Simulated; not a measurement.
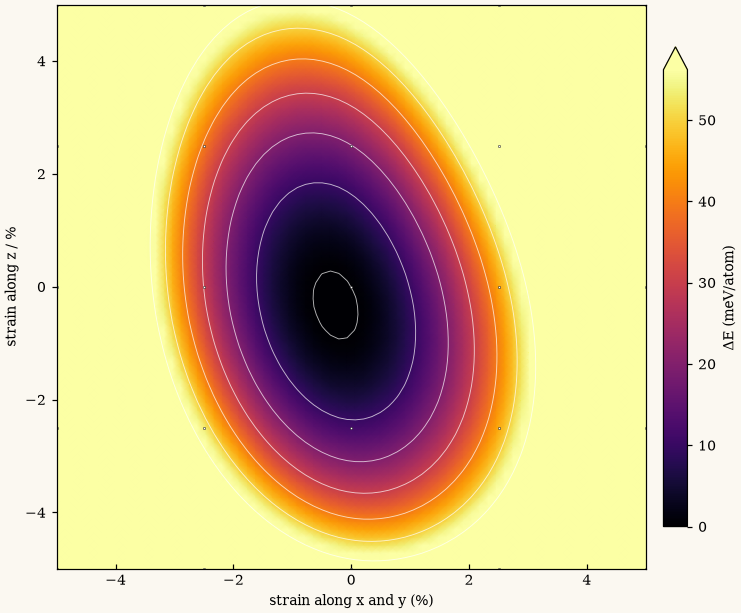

TaC (Fm-3m, No. 225; 2 atoms in the cell). 
- The cell is strained homogeneously, by one strain along x and y and another along z, with fractional coordinates fixed (x, y and z along the cube axes).
- First axis: strain along x and y. Second axis: strain along z.
- Grid: 5 × 5 points.
- Points are written as (first, second).
- Energies: meV/atom, counted from the lowest grid point.
- The reference cell is the one listed in the database, not relaxed at this level.
- Computed with an electronic-structure code, DFT PBEsol, scalar-relativistic, plane waves, PAW. Settings: cutoff 420 eV, k-mesh 18×18×18, gaussian smearing 0.15 eV, no spin polarisation.

The picture shows a smooth colour map with a few white contour lines, dots at the grid points, one colour for all values above the top of the scale. Between grid points the surface is interpolated.

### Estimate the clamped-ion elastic constants that this map fixes.

With the cell volume of 22.1 Å³, the curvatures of the interpolated surface at its minimum give C₁₁ + C₂₂ + 2C₁₂ ≈ 1800 GPa, C₃₃ ≈ 750 GPa and C₁₃ + C₂₃ ≈ 270 GPa (clamped ions, Cartesian axes of the cell). A stretch of 1 % along z with free sides (kept equal in x and y) would change the in-plane lengths by about −0.15 %.
